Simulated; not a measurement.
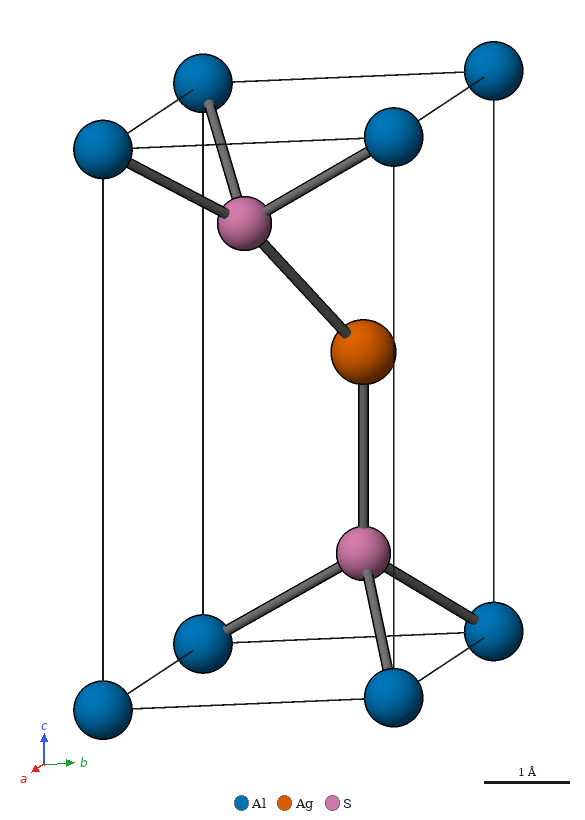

Shown here is a ball-and-stick view of the crystal, taken slightly off an axis. Thin lines show the unit cell, with boundary atoms drawn in all their periodic places.

Lattice: a = 3.50 Å, b = 3.50 Å, c = 6.84 Å, α = 90.00°, β = 90.00°, γ = 120.00°.

Which compound is drawn?

AlAgS2. The cell holds 1 Al, 1 Ag, 2 S, counting shared atoms by their share.

Is the bonded network molecular, chain-like, layered or three-dimensional?

The bonds build a three-dimensional framework.

Origin of the cell: a structure as deposited in the Crystallography Open Database. The cell was then strained or its atoms displaced on purpose. An electronic-structure calculation with the program was run on it.

At this level of theory the cell isn't at rest (compressed, at 5 GPa and force components up to 1.8 eV/Å), so its distances can differ from those at equilibrium, the more so the softer the solid.

The PBE single point behind this (4 atoms in its input) needed 37 s of wall time on one thread (processor not recorded). The program was a development build.
